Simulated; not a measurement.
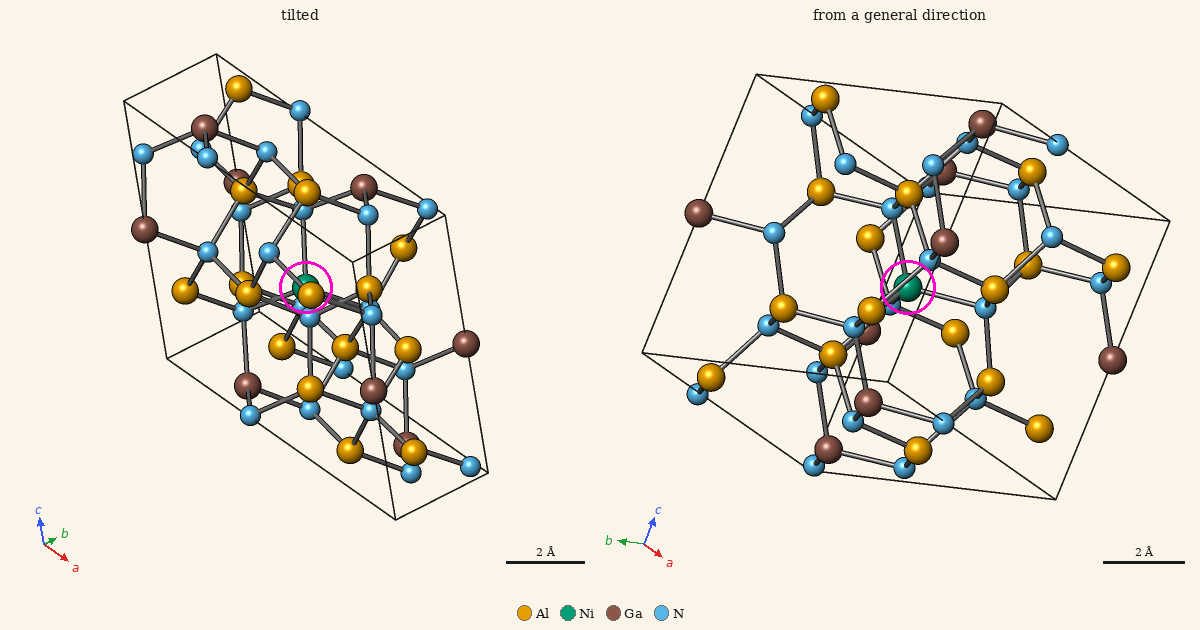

View slightly off an axis and from a general direction, drawn as a ball-and-stick model. The wireframe shows the supercell. The host is Al₃GaN₄, in a cell of 32 sites, and the cell carries a charge of -1. A ring marks the defect's site.

### What imperfection does the supercell contain?

Nickel on a gallium site (a substitutional impurity). It is bonded to four N in a tetrahedral arrangement at about 2.0 Å.

Calculation details: unnamed code, DFT PBE, scalar-relativistic, plane waves, PAW; 420 eV cutoff, 2×2×2 k-mesh, Gaussian smearing of 0.01 eV, collinear spins.

### Is the defect spin-polarised?

Yes, a net moment of 2.0 μB per cell in this solution.

The atoms were relaxed in the host's cell with DFT PBE, scalar-relativistic, plane waves, PAW.

The PBE relaxation behind this (32 atoms in its input) needed 27 s on 4 threads of Intel Xeon Platinum 8488C (Sapphire Rapids), with a peak memory of 1.2 GiB. The machine was shared, so the time is rough. The program was a development build.
